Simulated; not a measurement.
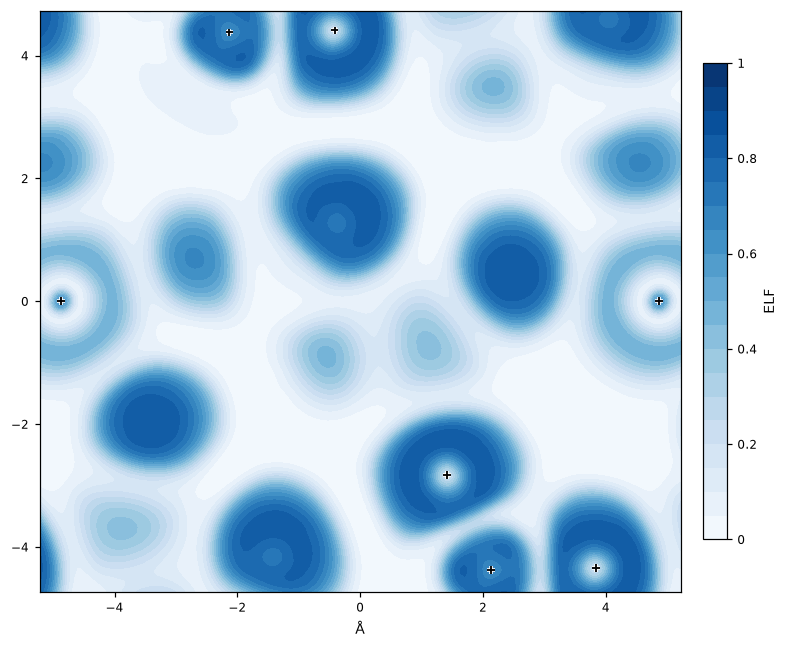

The electron localisation function on a plane through atoms (crosses mark nuclei in the plane).

All numbers below come from DFT, r2SCAN, plane waves, PAW.

Candidates:
A. VBiO4, a = 7.30 Å, b = 7.30 Å, c = 6.44 Å, α = 90.00°, β = 90.00°, γ = 90.00°. Space group I4₁/amd; a structure from a database of computed crystals, not necessarily the ambient phase; started from the database structure prototype, which need not be the ambient phase; computed without spin polarisation.
B. SiO2, a = 4.92 Å, b = 4.92 Å, c = 5.41 Å, α = 90.00°, β = 90.00°, γ = 120.00°. Space group P3₁21; a structure from a database of computed crystals, not necessarily the ambient phase; started from the database structure prototype, which need not be the ambient phase.

**Which system is this?**

Candidate A: VBiO4 on the (111) plane of the conventional cell, which holds V, Bi and O. V–O (1.71 Å): the ELF peaks at about 0.80 in the valence shell of O, 0.5 Å from its nucleus, and is about 0.30 at the midpoint (no localised pair shows between them).

Wall times: r2SCAN single point (9 atoms), 12 s on 2 threads; r2SCAN relaxation (12 atoms), 61 s on one NVIDIA H100 GPU, with 2 threads. They ran on 2 threads of AMD EPYC 7R13 (Zen 3), plus one NVIDIA H100 GPU for one of the runs. Each time covers all that its run computed. The hosts were shared, and the program was a development build.
